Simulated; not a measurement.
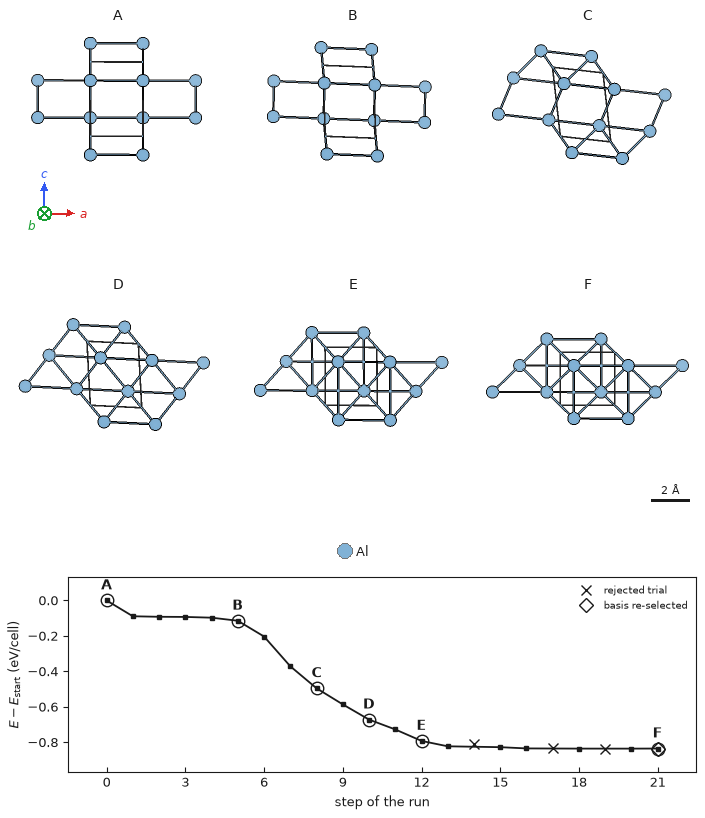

Frames of a relaxation of a crystal of Al (a generated structure, set up in P2_1/m), marked on the history of the run. The picture is a ball-and-stick view of the cell of the calculation, seen along the b axis.

Case: Sb → Al on all its sites, cell and atoms relaxed.

The calculation used DFT PBE, scalar-relativistic, plane waves, PAW.

Input file:
```yaml
crystal:
  lattice:
    - [2.8342093374, 0.0, 0.0094440298]
    - [0.0, 4.0059614289, 0.0]
    - [-0.0219972504, 0.0, 4.0047285306]
  atoms:
    - { symbol: Al, position: [1.0001822423, 0.75, 0.7499297063] }
    - { symbol: Al, position: [-0.0001822423, 0.25, 0.2500702937] }
basis:
  ecutwfc: 420
kpoints:
  mp_grid: { grid: [14, 10, 10] }
hamiltonian:
  xc: pbe
scf:
  occupations: { method: gaussian, width: 0.1 }
output:
  forces: true
  stress: true
  eigenvalues: true
relax:
  adjacent_minimum: "off"
  f_tol: 0.01
  max_steps: 60
  cell: { stress_tol: 0.1 }
```

Run as
```bash
dft run input.yaml --threads 1 --pin off --max-ram 1331MiB --backend cpu --events-out ev --progress --plain --runs-dir out
```

### Describe the path.

The largest moves relative to the cell, 0.73 Å, are those of Al1 and Al2. Al1 goes along +a. Cell: a 2.834 → 2.922 Å (+3.1 %), b 4.006 → 3.967 Å (−1.0 %), c 4.005 → 2.852 Å (−28.8 %), β 90.1° → 90.0°. Volume −27.3 %. Among the contacts that change: Al1–Al2 4.009 → 2.847 Å, Al1–Al1 4.005 → 2.852 Å, Al1–Al1 (another image) 2.834 → 2.922 Å, Al1–Al2 (another image) 2.833 → 2.847 Å. Among the angles between lasting bonds that change: Al2–Al1–Al2 180.0° → 118.2°, Al1–Al1–Al2 90.1° → 59.1°, Al1–Al1–Al2 89.9° → 120.9°. The space group (tolerance 0.01 Å) goes from Pm-3m (No. 221) to Immm (No. 71). After 17 accepted moves (21 points after the start) the energy has fallen by 0.835 eV per cell of the calculation. Largest force component: 0.0016 eV/Å at the start, 0.00026 eV/Å at the end. The pressure goes from −5.17 to −0.02 GPa. The line search rejected the trial steps at points 14, 17, 19 of the run, counted from 0. At 1 point the geometry stayed and the basis and grid were re-selected for the new cell (energy shift of 0.5 meV per cell of the calculation at most each time). The run took roughly 2.4 core-minutes on a shared host. Energy changes below include the shifts from bases selected anew. From step 0 to 5: Al atoms move most (0.05 Å), volume −12.1 %, energy −0.114 eV per cell of the calculation. From step 5 to 8: Al atoms move most (0.47 Å), volume −5.4 %, energy −0.381 eV per cell of the calculation. From step 8 to 10: Al atoms move most (0.19 Å), volume −7.6 %, energy −0.177 eV per cell of the calculation. From step 10 to 12: volume −4.1 %, energy −0.120 eV per cell of the calculation. From step 12 to 21: volume −1.3 %, energy −43.0 meV per cell of the calculation.
